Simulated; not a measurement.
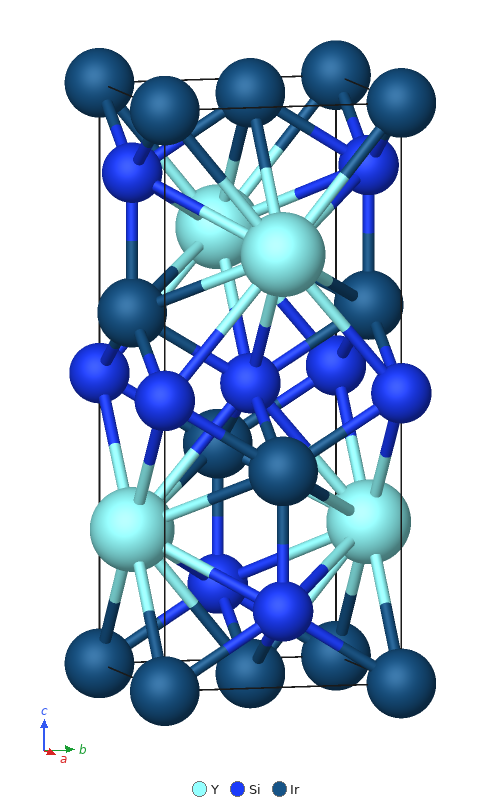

A ball-and-stick picture of a crystal structure, seen slightly off an axis. The edges of the conventional unit cell are marked. Cell: a = 4.13 Å, b = 4.13 Å, c = 9.85 Å, α = 90.00°, β = 90.00°, γ = 90.00°.

It goes back to a measured structure from the Crystallography Open Database. Earlier steps of the study may have refined or changed the cell and positions. A calculation with the program used it as input.

### Caption:

Chemical formula YSi2Ir2. The symmetry is that of P4/nmm (No. 129), on a primitive tetragonal lattice. In the cell are 2 Y, 4 Si, 4 Ir, which makes 2 formula units. Si takes two kinds of site: 2b with four Y and four Ir (about 3.2 Å to Y, 2.4 Å to Ir); 2c with five Y and five Ir (about 3.2 to 3.8 Å to Y, 2.4 Å to Ir). Some metal-metal contacts may not be counted. The bonds build a three-dimensional framework.

All computed values are from DFT LDA, scalar-relativistic, plane waves, PAW. Settings: a 420 eV plane-wave basis, a 10×10×4 sampling of the Brillouin zone, Gaussian smearing of 0.1 eV, no spin polarisation.

### Predict the gap.

No gap: in this calculation bands cross the Fermi level.

### List the Bader charges.

Y +1.68 e; Si +0.90 e; Ir -2.17 to -1.32 e.

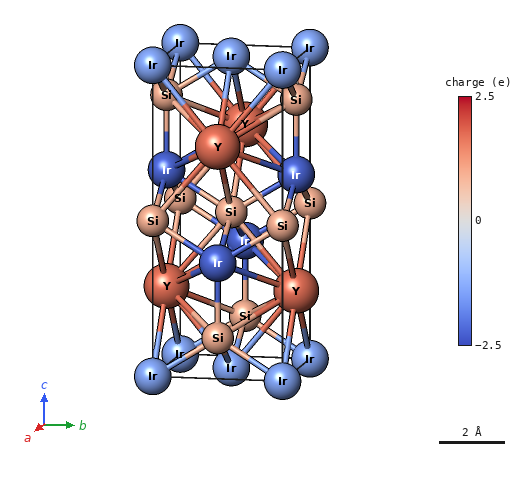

The atoms coloured by those charges. The run's cell of 10 atoms is drawn.

### Do the forces and the stress vanish for this geometry?

No. The largest force is 0.14 eV/Å, on Si. The pressure is -8.7 GPa, so the cell would contract.

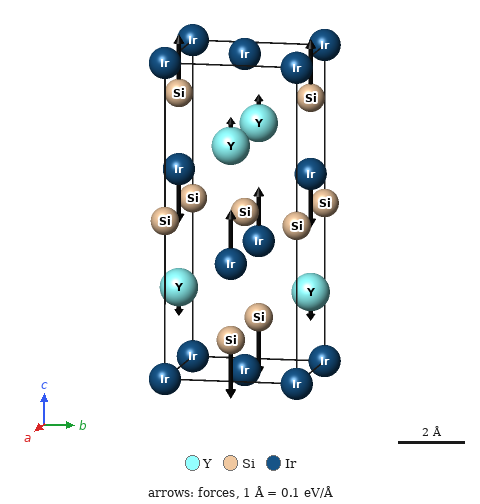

The forces as arrows. The run's cell of 10 atoms is drawn.

Run time: the LDA single point behind this (10 atoms in its input) took 2.9 min on 2 threads of Arm Neoverse V1, with a peak memory of 1.3 GiB. The command was `dft run input.yaml --threads 2 --pin off --max-ram 5120MiB --backend cpu --events-out ev --progress --plain --runs-dir out`. The host was shared, and the program was a development build.
